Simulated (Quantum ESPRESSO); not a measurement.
# Molecular dynamics of NiO$_{2}$ (part 3 of 4)

Continued. System: NiO$_{2}$ (P-3m1, 3 atoms in the cell). Method: Kohn-Sham DFT of a periodic cell, PBEsol, DFT+U, SSSP 1.3 efficiency PBE, spin-polarised (Quantum ESPRESSO 7.5); cutoff 748.31 eV, 4×4×2 k-mesh, Gaussian smearing of 0.1 eV, collinear spins. The structure derives from a Materials Project entry.

Geometry of the input (Å; fractional positions):
```
2.7988  0.0000  0.0000
-1.3994  2.4238  0.0000
0.0000  0.0000  4.6183
Ni 0.0000  0.0000  0.5000
O  0.3333  0.6667  0.2940
O  0.6667  0.3333  0.7060
```

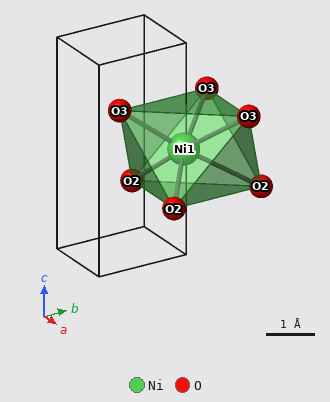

*The geometry at step 9 of the log (polyhedral view of the cell of the calculation, seen slightly off an axis; polyhedra are completed across the faces of the cell; atoms are numbered from 1 in the order of the input).*

What the program printed, continued:
```
   -96.6238 -57.2008 -57.0385 -56.7851 -12.7168 -10.1943   0.7252   0.7553
     0.9200   3.1581   3.5561   5.0436   5.7204   6.1334   6.4037   9.1217
     9.7821  16.8312  17.0474  20.8903  26.4690  27.2072  28.9449  30.0813
    31.0349

          k = 0.0000 0.2887 0.0000 (  1451 PWs)   bands (ev):

   -96.6210 -57.2218 -57.0516 -56.7813 -12.0083 -10.2015   0.4722   1.1953
     1.5061   2.2830   2.7926   4.6966   5.7115   5.9058   6.4690   8.3319
     9.2145  16.9537  20.3359  21.9746  23.2651  25.7966  28.0562  28.4877
    31.3985

          k = 0.0000 0.2887-0.3030 (  1456 PWs)   bands (ev):

   -96.6210 -57.2218 -57.0516 -56.7813 -11.9333 -10.3104   0.3174   1.4762
     1.5221   2.2962   2.7863   4.7203   5.7976   6.0432   6.2070   8.1810
     9.1688  17.8738  19.1056  22.8033  23.5070  24.8770  27.6843  28.4346
    31.1329

          k = 0.0000-0.5774 0.0000 (  1444 PWs)   bands (ev):

   -96.6188 -57.2435 -57.0633 -56.7775 -10.8210 -10.6429  -0.5326   1.7077
     2.4769   2.4946   3.6799   4.0492   4.1953   4.9176   5.2877   8.6783
     9.3012  19.4628  20.4213  21.0181  23.2898  23.9727  25.7637  28.5876
    31.4838

          k = 0.0000-0.5774-0.3030 (  1456 PWs)   bands (ev):

   -96.6188 -57.2435 -57.0633 -56.7775 -10.7786 -10.6767  -0.6232   1.6987
     2.1915   2.6244   3.6810   4.0718   4.2488   5.1040   5.4742   8.6381
     9.2604  18.7615  20.1103  21.6404  23.2465  24.9315  26.4665  28.9218
    30.3694

          k = 0.2500 0.1443 0.0000 (  1451 PWs)   bands (ev):

   -96.6211 -57.2078 -57.0642 -56.7815 -12.0412 -10.1611   0.2952   1.2212
     1.2457   2.5000   2.8531   4.9377   5.5224   5.9119   6.4912   8.0622
     9.6374  16.9197  20.4230  22.1035  22.9612  26.3207  27.7404  28.4869
    31.4518

          k = 0.2500 0.1443-0.3030 (  1456 PWs)   bands (ev):

   -96.6211 -57.2078 -57.0642 -56.7815 -11.9696 -10.2654   0.1861   1.2340
     1.4485   2.5270   2.8453   4.9372   5.5419   6.0809   6.2658   8.0136
     9.6073  17.7858  19.0493  22.9177  23.3404  24.9185  27.6934  28.3781
    30.7337

          k = 0.2500 0.4330 0.0000 (  1458 PWs)   bands (ev):

   -96.6186 -57.2285 -57.0774 -56.7777 -11.0381 -10.4278   0.4179   0.7296
     1.9472   2.4584   2.8918   4.1787   4.7759   5.3028   6.0771   8.3649
     8.8022  19.5367  21.5312  22.6394  22.7416  23.9982  25.2077  26.7799
    30.3103

          k = 0.2500 0.4330-0.3030 (  1456 PWs)   bands (ev):

   -96.6186 -57.2285 -57.0774 -56.7777 -11.0005 -10.4604   0.2659   0.6324
     2.0371   2.6301   2.8660   4.1917   4.8144   5.3553   5.8914   8.4506
     8.9970  19.4489  21.2767  22.1039  22.6874  24.4613  24.8894  28.9946
    29.5311

          k = 0.2500-0.4330 0.0000 (  1458 PWs)   bands (ev):

   -96.6185 -57.2465 -57.0613 -56.7775 -11.0425 -10.4163   0.4250   0.7926
     2.2523   2.5895   3.2864   3.8190   4.3617   4.8556   6.3396   8.2383
     8.8997  19.6451  21.9803  22.2730  22.4986  23.1073  25.9396  26.9758
    30.7879

          k = 0.2500-0.4330-0.3030 (  1456 PWs)   bands (ev):

   -96.6185 -57.2465 -57.0613 -56.7775 -10.9955 -10.4626   0.2979   0.7500
     2.3672   2.7432   3.1423   3.8250   4.3996   4.9929   6.0835   8.4708
     8.8956  19.2457  21.2916  22.7417  23.0425  24.2257  25.1630  28.0389
    28.7269

          k = 0.2500-0.1443 0.0000 (  1451 PWs)   bands (ev):

   -96.6210 -57.2265 -57.0474 -56.7813 -12.0055 -10.2052   0.5329   1.2127
     1.5875   2.1590   2.8757   4.4758   5.7214   6.0194   6.4984   8.4184
     9.0374  16.9718  20.3134  21.9198  23.3936  25.6951  28.1338  28.4011
    31.3113

          k = 0.2500-0.1443-0.3030 (  1456 PWs)   bands (ev):

   -96.6210 -57.2265 -57.0474 -56.7813 -11.9295 -10.3161   0.3749   1.5238
     1.5904   2.1766   2.8578   4.5120   5.9219   6.0283   6.2410   8.2316
     8.9864  17.9152  19.1508  22.7473  23.5546  24.9681  27.7054  28.3064
    31.1943

          k =-0.5000-0.2887 0.0000 (  1444 PWs)   bands (ev):

   -96.6190 -57.2147 -57.0892 -56.7779 -10.9639 -10.5112  -0.4772   1.4157
     2.2175   2.2895   3.6613   4.0603   4.4163   5.2713   5.4243   8.4454
     9.6990  19.7112  20.1353  21.3701  22.8659  24.9865  25.0740  28.1253
    31.5969

          k =-0.5000-0.2887-0.3030 (  1456 PWs)   bands (ev):

   -96.6190 -57.2148 -57.0892 -56.7779 -10.9704 -10.4887  -0.6206   1.3833
     1.9062   2.5111   3.6624   4.1199   4.4565   5.1958   5.8711   8.5459
     9.6257  18.6408  19.7723  22.1181  22.9163  25.6364  25.6926  28.5570
    31.3327

          k =-0.5000 0.0000 0.0000 (  1458 PWs)   bands (ev):

   -96.6186 -57.2337 -57.0727 -56.7777 -11.0572 -10.4061   0.4022   0.7786
     2.0728   2.3925   2.9924   4.0825   4.6896   5.1936   6.1592   8.3092
     8.8498  19.5833  21.6296  22.4427  22.6562  23.8502  25.4880  26.7811
    30.4132

          k =-0.5000 0.0000-0.3030 (  1456 PWs)   bands (ev):

   -96.6186 -57.2337 -57.0727 -56.7777 -11.0175 -10.4425   0.2672   0.6873
     2.1542   2.5603   2.9569   4.0836   4.7431   5.2618   5.9466   8.4518
     8.9682  19.3954  21.2823  22.2701  22.8341  24.4098  24.9372  28.6467
    29.3301

          k =-0.5000-0.8660 0.0000 (  1444 PWs)   bands (ev):

   -96.6187 -57.2521 -57.0556 -56.7774 -10.9032 -10.5532  -0.5470   1.8717
     2.4428   2.6464   3.6882   3.9831   4.1555   4.7571   5.2923   8.7493
     9.1448  19.5094  20.4249  20.8975  23.5204  23.6250  26.0443  28.5159
    31.4601

          k =-0.5000-0.8660-0.3030 (  1456 PWs)   bands (ev):

   -96.6187 -57.2521 -57.0556 -56.7774 -10.8555 -10.5963  -0.6112   1.8495
     2.3356   2.5975   3.7012   3.9854   4.1899   5.1126   5.3118   8.6721
     9.0935  18.9067  20.2311  21.5747  23.2418  24.7717  26.7895  28.8382
    30.0805

 ------ SPIN DOWN ----------

          k = 0.0000 0.0000 0.0000 (  1449 PWs)   bands (ev):

   -96.6238 -57.2008 -57.0385 -56.7851 -12.8023 -10.0245   0.2456   0.7465
     0.8757   3.1627   3.5584   5.7146   5.9279   6.1197   6.3562   9.0877
     9.7585  14.7673  18.1623  21.8274  26.3413  27.3314  30.4929  30.8717
    31.4901

          k = 0.0000 0.0000-0.3030 (  1472 PWs)   bands (ev):

   -96.6238 -57.2008 -57.0385 -56.7851 -12.7168 -10.1943   0.7252   0.7553
     0.9200   3.1581   3.5561   5.0436   5.7204   6.1334   6.4037   9.1217
     9.7821  16.8312  17.0474  20.8903  26.4690  27.2072  28.9449  30.0813
    31.0349

          k = 0.0000 0.2887 0.0000 (  1451 PWs)   bands (ev):

   -96.6210 -57.2218 -57.0516 -56.7813 -12.0083 -10.2015   0.4722   1.1953
     1.5061   2.2830   2.7926   4.6966   5.7115   5.9058   6.4690   8.3319
     9.2145  16.9537  20.3359  21.9746  23.2651  25.7966  28.0562  28.4877
    31.3985

          k = 0.0000 0.2887-0.3030 (  1456 PWs)   bands (ev):

   -96.6210 -57.2218 -57.0516 -56.7813 -11.9333 -10.3104   0.3174   1.4762
     1.5221   2.2962   2.7863   4.7203   5.7976   6.0432   6.2070   8.1810
     9.1688  17.8738  19.1056  22.8033  23.5070  24.8770  27.6843  28.4346
    31.1329

          k = 0.0000-0.5774 0.0000 (  1444 PWs)   bands (ev):

   -96.6188 -57.2435 -57.0633 -56.7775 -10.8210 -10.6429  -0.5326   1.7077
     2.4769   2.4946   3.6799   4.0492   4.1953   4.9176   5.2877   8.6783
     9.3012  19.4628  20.4213  21.0181  23.2898  23.9727  25.7637  28.5876
    31.4838

          k = 0.0000-0.5774-0.3030 (  1456 PWs)   bands (ev):

   -96.6188 -57.2435 -57.0633 -56.7775 -10.7786 -10.6767  -0.6232   1.6987
     2.1915   2.6244   3.6810   4.0718   4.2488   5.1040   5.4742   8.6381
     9.2604  18.7615  20.1103  21.6404  23.2465  24.9315  26.4665  28.9218
    30.3694

          k = 0.2500 0.1443 0.0000 (  1451 PWs)   bands (ev):

   -96.6211 -57.2078 -57.0642 -56.7815 -12.0412 -10.1611   0.2952   1.2212
     1.2457   2.5000   2.8531   4.9377   5.5224   5.9119   6.4912   8.0622
     9.6374  16.9197  20.4230  22.1035  22.9612  26.3207  27.7404  28.4869
    31.4518

          k = 0.2500 0.1443-0.3030 (  1456 PWs)   bands (ev):

   -96.6211 -57.2078 -57.0642 -56.7815 -11.9696 -10.2654   0.1861   1.2340
     1.4485   2.5270   2.8453   4.9372   5.5419   6.0809   6.2658   8.0136
     9.6073  17.7858  19.0493  22.9177  23.3404  24.9185  27.6934  28.3781
    30.7337

          k = 0.2500 0.4330 0.0000 (  1458 PWs)   bands (ev):

   -96.6186 -57.2285 -57.0774 -56.7777 -11.0381 -10.4278   0.4179   0.7296
     1.9472   2.4584   2.8918   4.1787   4.7759   5.3028   6.0771   8.3649
     8.8022  19.5367  21.5312  22.6394  22.7416  23.9982  25.2077  26.7799
    30.3103

          k = 0.2500 0.4330-0.3030 (  1456 PWs)   bands (ev):

   -96.6186 -57.2285 -57.0774 -56.7777 -11.0005 -10.4604   0.2659   0.6324
     2.0371   2.6301   2.8660   4.1917   4.8144   5.3553   5.8914   8.4506
     8.9970  19.4489  21.2767  22.1039  22.6874  24.4613  24.8894  28.9946
    29.5311

          k = 0.2500-0.4330 0.0000 (  1458 PWs)   bands (ev):

   -96.6185 -57.2465 -57.0613 -56.7775 -11.0425 -10.4163   0.4250   0.7926
     2.2523   2.5895   3.2864   3.8190   4.3617   4.8556   6.3396   8.2383
     8.8997  19.6451  21.9803  22.2730  22.4986  23.1073  25.9396  26.9758
    30.7879

          k = 0.2500-0.4330-0.3030 (  1456 PWs)   bands (ev):

   -96.6185 -57.2465 -57.0613 -56.7775 -10.9955 -10.4626   0.2979   0.7500
     2.3672   2.7432   3.1423   3.8250   4.3996   4.9929   6.0835   8.4708
     8.8956  19.2457  21.2916  22.7417  23.0425  24.2257  25.1630  28.0389
    28.7269

          k = 0.2500-0.1443 0.0000 (  1451 PWs)   bands (ev):

   -96.6210 -57.2265 -57.0474 -56.7813 -12.0055 -10.2052   0.5329   1.2127
     1.5875   2.1590   2.8757   4.4758   5.7214   6.0194   6.4984   8.4184
     9.0374  16.9718  20.3134  21.9198  23.3936  25.6951  28.1338  28.4011
    31.3113

          k = 0.2500-0.1443-0.3030 (  1456 PWs)   bands (ev):

   -96.6210 -57.2265 -57.0474 -56.7813 -11.9295 -10.3161   0.3749   1.5238
     1.5904   2.1766   2.8578   4.5120   5.9219   6.0283   6.2410   8.2316
     8.9864  17.9152  19.1508  22.7473  23.5546  24.9681  27.7054  28.3064
    31.1943

          k =-0.5000-0.2887 0.0000 (  1444 PWs)   bands (ev):

   -96.6190 -57.2147 -57.0892 -56.7779 -10.9639 -10.5112  -0.4772   1.4157
     2.2175   2.2895   3.6613   4.0603   4.4163   5.2713   5.4243   8.4454
     9.6990  19.7112  20.1353  21.3701  22.8659  24.9865  25.0740  28.1253
    31.5969

          k =-0.5000-0.2887-0.3030 (  1456 PWs)   bands (ev):

   -96.6190 -57.2148 -57.0892 -56.7779 -10.9704 -10.4887  -0.6206   1.3833
     1.9062   2.5111   3.6624   4.1199   4.4565   5.1958   5.8711   8.5459
     9.6257  18.6408  19.7723  22.1181  22.9163  25.6364  25.6926  28.5570
    31.3328

          k =-0.5000 0.0000 0.0000 (  1458 PWs)   bands (ev):

   -96.6186 -57.2337 -57.0727 -56.7777 -11.0572 -10.4061   0.4022   0.7786
     2.0728   2.3925   2.9924   4.0825   4.6896   5.1936   6.1592   8.3092
     8.8498  19.5833  21.6296  22.4427  22.6562  23.8502  25.4880  26.7811
    30.4132

          k =-0.5000 0.0000-0.3030 (  1456 PWs)   bands (ev):

   -96.6186 -57.2337 -57.0727 -56.7777 -11.0175 -10.4425   0.2672   0.6873
     2.1542   2.5603   2.9569   4.0836   4.7431   5.2618   5.9466   8.4518
     8.9682  19.3954  21.2823  22.2701  22.8341  24.4098  24.9372  28.6467
    29.3301

          k =-0.5000-0.8660 0.0000 (  1444 PWs)   bands (ev):

   -96.6187 -57.2521 -57.0556 -56.7774 -10.9032 -10.5532  -0.5470   1.8717
     2.4428   2.6464   3.6882   3.9831   4.1555   4.7571   5.2923   8.7493
     9.1448  19.5094  20.4249  20.8975  23.5204  23.6250  26.0443  28.5159
    31.4601

          k =-0.5000-0.8660-0.3030 (  1456 PWs)   bands (ev):

   -96.6187 -57.2521 -57.0556 -56.7774 -10.8555 -10.5963  -0.6112   1.8495
     2.3356   2.5975   3.7012   3.9854   4.1899   5.1126   5.3118   8.6721
     9.0935  18.9067  20.2311  21.5747  23.2418  24.7717  26.7895  28.8382
    30.0805

     the Fermi energy is     7.1632 ev

!    total energy              =    -424.97529552 Ry
     estimated scf accuracy    <          2.3E-09 Ry
     smearing contrib. (-TS)   =      -0.00000000 Ry
     internal energy E=F+TS    =    -424.97529552 Ry

     total magnetization       =    -0.00 Bohr mag/cell
     absolute magnetization    =     0.00 Bohr mag/cell

     convergence has been achieved in   7 iterations

     Forces acting on atoms (cartesian axes, Ry/au):

     atom    1 type  1   force =    -0.01290076   -0.05715932    0.00638101
     atom    2 type  2   force =     0.05889668    0.04109485   -0.02782406
     atom    3 type  2   force =    -0.04599593    0.01606446    0.02144304

     Total force =     0.110633     Total SCF correction =     0.000059

     Entering Dynamics:    iteration =    20
                           time      =   0.0387 pico-seconds

     Soft (Berendsen) velocity rescaling

ATOMIC_POSITIONS (angstrom)
Ni               0.0150538634        0.0261367008        2.3107609342
O               -0.1029048208        1.5482110549        1.3921919561
O                1.4470696499        0.7797209075        3.2201216986

     kinetic energy (Ekin) =           0.01863249 Ry
     temperature           =         980.61238797 K
     Ekin + Etot (const)   =        -424.95666303 Ry

     Linear momentum :    0.0000000000    0.0000000000    0.0000000000

     The maximum number of steps has been reached.

     End of molecular dynamics calculation

     diffusion coefficients :
     atom     1   D =       0.00000039 cm^2/s
     atom     2   D =       0.00000705 cm^2/s
     atom     3   D =       0.00000203 cm^2/s

     < D > =       0.00000316 cm^2/s

=------------------------------------------------------------------------------=
   JOB DONE.
=------------------------------------------------------------------------------=
```

Trajectory as extended XYZ (Å, eV, eV/Å), 20 frames, from step=0 to step=19:
```
3
Lattice="2.7988 0.0000 0.0000 -1.3994 2.4238 0.0000 0.0000 0.0000 4.6183" Properties=species:S:1:pos:R:3:forces:R:3 step=0 time_fs=0.0 energy=-5782.25490 temperature=900.0
Ni    0.0000    0.0000    2.3091   -0.0001   0.0000   0.0003
O     0.0000    1.6159    1.3576    0.0000   0.0000   0.3718
O     1.3994    0.8079    3.2607    0.0001   0.0000  -0.3721
3
Lattice="2.7988 0.0000 0.0000 -1.3994 2.4238 0.0000 0.0000 0.0000 4.6183" Properties=species:S:1:pos:R:3:forces:R:3 step=1 time_fs=1.9 energy=-5782.24258 temperature=852.9
Ni   -0.0063   -0.0073    2.3075    0.4291   0.5040   0.1455
O     0.0081    1.6266    1.3572   -0.1765  -0.2156   0.3491
O     1.4143    0.8239    3.2672   -0.2526  -0.2884  -0.4946
3
Lattice="2.7988 0.0000 0.0000 -1.3994 2.4238 0.0000 0.0000 0.0000 4.6183" Properties=species:S:1:pos:R:3:forces:R:3 step=2 time_fs=3.9 energy=-5782.21376 temperature=751.2
Ni   -0.0123   -0.0142    2.3059    0.8216   0.9747   0.2692
O     0.0158    1.6368    1.3576   -0.3579  -0.4202   0.3000
O     1.4286    0.8391    3.2725   -0.4637  -0.5545  -0.5691
3
Lattice="2.7988 0.0000 0.0000 -1.3994 2.4238 0.0000 0.0000 0.0000 4.6183" Properties=species:S:1:pos:R:3:forces:R:3 step=3 time_fs=5.8 energy=-5782.17323 temperature=621.3
Ni   -0.0178   -0.0206    2.3045    1.1770   1.4072   0.3714
O     0.0227    1.6462    1.3587   -0.5384  -0.6103   0.2287
O     1.4419    0.8533    3.2767   -0.6386  -0.7968  -0.6001
3
Lattice="2.7988 0.0000 0.0000 -1.3994 2.4238 0.0000 0.0000 0.0000 4.6183" Properties=species:S:1:pos:R:3:forces:R:3 step=4 time_fs=7.7 energy=-5782.12645 temperature=486.0
Ni   -0.0227   -0.0263    2.3033    1.4884   1.7900   0.4520
O     0.0286    1.6543    1.3603   -0.7069  -0.7791   0.1434
O     1.4540    0.8658    3.2795   -0.7815  -1.0109  -0.5954
3
Lattice="2.7988 0.0000 0.0000 -1.3994 2.4238 0.0000 0.0000 0.0000 4.6183" Properties=species:S:1:pos:R:3:forces:R:3 step=5 time_fs=9.7 energy=-5782.07865 temperature=362.1
Ni   -0.0269   -0.0311    2.3023    1.7519   2.1159   0.5103
O     0.0331    1.6610    1.3623   -0.8526  -0.9215   0.0528
O     1.4649    0.8767    3.2811   -0.8993  -1.1944  -0.5630
3
Lattice="2.7988 0.0000 0.0000 -1.3994 2.4238 0.0000 0.0000 0.0000 4.6183" Properties=species:S:1:pos:R:3:forces:R:3 step=6 time_fs=11.6 energy=-5782.03426 temperature=261.0
Ni   -0.0304   -0.0349    2.3015    1.9656   2.3817   0.5460
O     0.0360    1.6662    1.3646   -0.9669  -1.0344  -0.0358
O     1.4747    0.8857    3.2816   -0.9987  -1.3473  -0.5102
3
Lattice="2.7988 0.0000 0.0000 -1.3994 2.4238 0.0000 0.0000 0.0000 4.6183" Properties=species:S:1:pos:R:3:forces:R:3 step=7 time_fs=13.5 energy=-5781.99655 temperature=189.2
Ni   -0.0331   -0.0379    2.3010    2.1281   2.5852   0.5567
O     0.0372    1.6698    1.3672   -1.0409  -1.1155  -0.1163
O     1.4836    0.8930    3.2810   -1.0872  -1.4697  -0.4404
3
Lattice="2.7988 0.0000 0.0000 -1.3994 2.4238 0.0000 0.0000 0.0000 4.6183" Properties=species:S:1:pos:R:3:forces:R:3 step=8 time_fs=15.5 energy=-5781.96778 temperature=154.8
Ni   -0.0351   -0.0399    2.3007    2.2388   2.7250   0.5409
O     0.0363    1.6717    1.3700   -1.0656  -1.1625  -0.1857
O     1.4920    0.8986    3.2793   -1.1731  -1.5625  -0.3552
3
Lattice="2.7988 0.0000 0.0000 -1.3994 2.4238 0.0000 0.0000 0.0000 4.6183" Properties=species:S:1:pos:R:3:forces:R:3 step=9 time_fs=17.4 energy=-5781.94981 temperature=177.9
Ni   -0.0365   -0.0409    2.3006    2.2931   2.7930   0.4926
O     0.0327    1.6716    1.3733   -1.0263  -1.1697  -0.2432
O     1.5004    0.9024    3.2762   -1.2668  -1.6233  -0.2494
3
Lattice="2.7988 0.0000 0.0000 -1.3994 2.4238 0.0000 0.0000 0.0000 4.6183" Properties=species:S:1:pos:R:3:forces:R:3 step=10 time_fs=19.4 energy=-5781.94537 temperature=287.2
Ni   -0.0369   -0.0406    2.3008    2.2780   2.7668   0.4052
O     0.0253    1.6687    1.3774   -0.8979  -1.1247  -0.2894
O     1.5094    0.9040    3.2713   -1.3801  -1.6421  -0.1158
3
Lattice="2.7988 0.0000 0.0000 -1.3994 2.4238 0.0000 0.0000 0.0000 4.6183" Properties=species:S:1:pos:R:3:forces:R:3 step=11 time_fs=21.3 energy=-5781.95737 temperature=466.4
Ni   -0.0361   -0.0385    2.3014    2.1747   2.6077   0.2832
O     0.0134    1.6623    1.3823   -0.6580  -1.0113  -0.3261
O     1.5184    0.9026    3.2644   -1.5166  -1.5963   0.0429
3
Lattice="2.7988 0.0000 0.0000 -1.3994 2.4238 0.0000 0.0000 0.0000 4.6183" Properties=species:S:1:pos:R:3:forces:R:3 step=12 time_fs=23.2 energy=-5781.98330 temperature=665.1
Ni   -0.0338   -0.0343    2.3022    1.9852   2.2994   0.1547
O    -0.0024    1.6524    1.3874   -0.3226  -0.8296  -0.3610
O     1.5256    0.8972    3.2563   -1.6626  -1.4698   0.2064
3
Lattice="2.7988 0.0000 0.0000 -1.3994 2.4238 0.0000 0.0000 0.0000 4.6183" Properties=species:S:1:pos:R:3:forces:R:3 step=13 time_fs=25.2 energy=-5782.01518 temperature=840.5
Ni   -0.0300   -0.0284    2.3032    1.7326   1.8604   0.0517
O    -0.0202    1.6398    1.3921    0.0644  -0.5941  -0.4068
O     1.5298    0.8881    3.2480   -1.7971  -1.2663   0.3551
3
Lattice="2.7988 0.0000 0.0000 -1.3994 2.4238 0.0000 0.0000 0.0000 4.6183" Properties=species:S:1:pos:R:3:forces:R:3 step=14 time_fs=27.1 energy=-5782.04500 temperature=968.3
Ni   -0.0251   -0.0211    2.3042    1.4421   1.3275  -0.0058
O    -0.0386    1.6253    1.3961    0.4556  -0.3226  -0.4707
O     1.5300    0.8758    3.2402   -1.8977  -1.0050   0.4765
3
Lattice="2.7988 0.0000 0.0000 -1.3994 2.4238 0.0000 0.0000 0.0000 4.6183" Properties=species:S:1:pos:R:3:forces:R:3 step=15 time_fs=29.0 energy=-5782.06788 temperature=1041.9
Ni   -0.0192   -0.0129    2.3053    1.1301   0.7428  -0.0130
O    -0.0561    1.6101    1.3991    0.8114  -0.0314  -0.5494
O     1.5260    0.8611    3.2334   -1.9415  -0.7114   0.5624
3
Lattice="2.7988 0.0000 0.0000 -1.3994 2.4238 0.0000 0.0000 0.0000 4.6183" Properties=species:S:1:pos:R:3:forces:R:3 step=16 time_fs=31.0 energy=-5782.08232 temperature=1068.2
Ni   -0.0127   -0.0043    2.3063    0.8022   0.1454   0.0198
O    -0.0716    1.5948    1.4008    1.1034   0.2650  -0.6290
O     1.5176    0.8449    3.2279   -1.9056  -0.4104   0.6093
3
Lattice="2.7988 0.0000 0.0000 -1.3994 2.4238 0.0000 0.0000 0.0000 4.6183" Properties=species:S:1:pos:R:3:forces:R:3 step=17 time_fs=32.9 energy=-5782.08904 temperature=1060.0
Ni   -0.0058    0.0042    2.3073    0.4544  -0.4356   0.0767
O    -0.0844    1.5804    1.4010    1.3176   0.5539  -0.6933
O     1.5050    0.8280    3.2238   -1.7720  -0.1183   0.6165
```

The PBEsol+U dynamics run behind this (3 atoms in its input) took 6.7 min on one thread of Arm Neoverse V1. Command: `OMP_NUM_THREADS=1 pw.x -in pw.in > pw.out`. The host was shared with other jobs.
